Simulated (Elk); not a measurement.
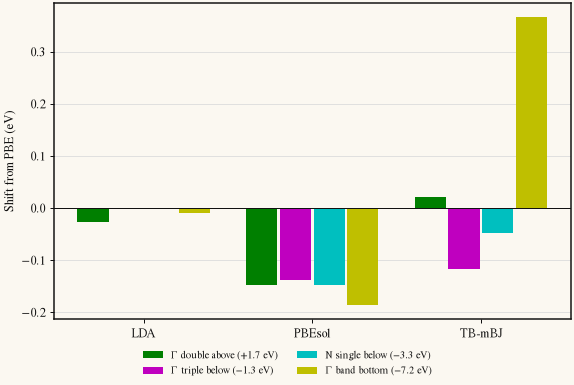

Levels near the Fermi level of bcc Mo, space group Im-3m (No. 229), 1 atom in the primitive cell (cubic a = 3.168 Å), a metal, by four methods on one cell, as shifts from PBE. Each level is counted from the Fermi level of its run and named by k point, degeneracy (spin aside) and side; the legend gives its PBE energy; the band bottom is the lowest valence level above the core-like shells.

Which method departs most from PBE, and how?

TB-mBJ: it moves Γ double above by +0.02 eV, Γ triple below by −0.12 eV, N single below by −0.05 eV and Γ band bottom by +0.37 eV.

How does the occupied bandwidth compare?

The Fermi level lies 7.16 eV (LDA), 7.15 eV (PBE), 7.34 eV (PBEsol) and 6.78 eV (TB-mBJ) above the band bottom.

```csv
method,Γ double above (eV),Γ triple below (eV),N single below (eV),Γ band bottom (eV)
LDA,1.65,−1.29,−3.29,−7.16
PBE,1.68,−1.29,−3.29,−7.15
PBEsol,1.53,−1.43,−3.44,−7.34
TB-mBJ,1.70,−1.41,−3.34,−6.78
```

Settings. LDA: all-electron APW+lo, 12×12×12 k mesh, Fermi-Dirac smearing of 0.05 eV (Elk 11.2.3 (patched build)). PBE: all-electron APW+lo, 12×12×12 k mesh, Fermi-Dirac smearing of 0.05 eV (Elk 11.2.3 (patched build)). PBEsol: all-electron APW+lo, 10×10×10 k mesh, Fermi-Dirac smearing of 0.05 eV (Elk). TB-mBJ: all-electron APW+lo, 12×12×12 k mesh, Fermi-Dirac smearing of 0.05 eV (Elk 11.2.3 (patched build)). No run carries moments or holds spin-orbit coupling.

PBEsol: the k mesh is thin for a metal, so its Fermi level is uncertain. TB-mBJ: this is a model potential without an energy functional, so only levels have meaning. The meshes or smearings differ, which moves the Fermi levels.

Wall time of the runs: PBEsol band structure, 5.3 s on 2 threads; PBE single point, 6.7 s on 4 threads; LDA band structure, 7.6 s on 2 threads; TB-mBJ band structure, 1.7 min on 4 threads. They ran on Arm Neoverse V2 or Intel Xeon Platinum 8375C (Ice Lake). Launch command of the longest: `OMP_NUM_THREADS=4 elk`. Each time covers all that its run computed. The hosts were shared with other jobs.
